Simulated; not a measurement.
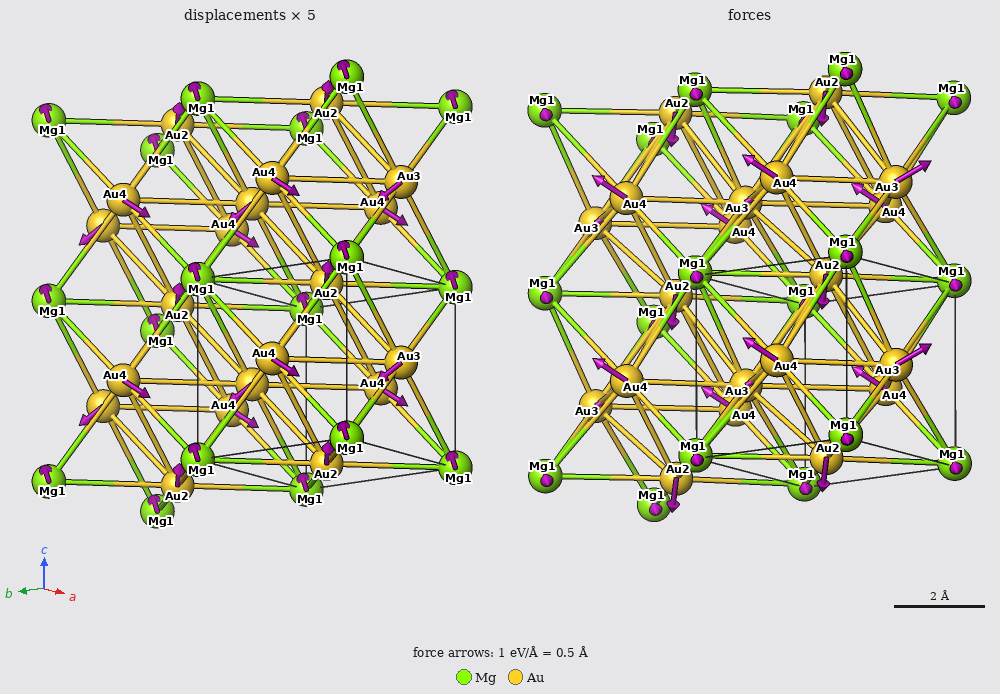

Left: a symmetric starting cell of MgAu₃, with purple arrows for the displacements applied to it (without the part that the change of the cell carries along). Right: the displaced structure with the computed forces. Besides, the cell is strained by +3.6 % along [1 1 1] and +0.6 % across it (volume +4.8 %). Style: ball-and-stick. Shown: the cell of the calculation, repeated 1 × 2 × 2 with one cell outlined, from a free direction.

Computed with DFT PBEsol, scalar-relativistic, plane waves, PAW. (plane-wave cutoff 420 eV; k-point mesh 9 × 9 × 9; occupations gaussian; smearing width 0.1 eV; no spin polarisation)

Q: Describe the distortion and the response.

A: Atoms are displaced by up to 0.17 Å (root mean square over those that move 0.15 Å) relative to the cell: Au2 0.15 Å along [−1 −1 1], Mg1 0.17 Å along [1 1 1]. No relaxation follows. The starting cell wasn't computed here and needn't be at equilibrium, so pressure and forces aren't due to the change alone. The pressure is −2.4 GPa (not all of it need come from the change, since the unchanged cell can be under pressure at this level too). The principal stresses (compression positive) are −4.7 GPa along [1 1 1] and −1.2 GPa across it. The largest forces, 1.9 eV/Å, act on Au2, Au3 and Au4; on Au3 it points along [2 −3 2]. The forces mostly point back along the displacements (cosine −0.94). Among the bonded contacts that change: Au–Mg 2.904 → 2.716 to 3.241 Å, Au–Au 2.904 → 2.686 to 3.154 Å. The space group (tolerance 0.01 Å) goes from Pm-3m (No. 221) to R3 (No. 146).

Run time: the PBEsol single point behind this (4 atoms in its input) took 56 s of wall time on one thread (processor not recorded). Command: `dft run input.yaml --threads 1 --pin off --max-ram 1331MiB --backend cpu --events-out ev --progress --plain --runs-dir out`. The program was a development build.
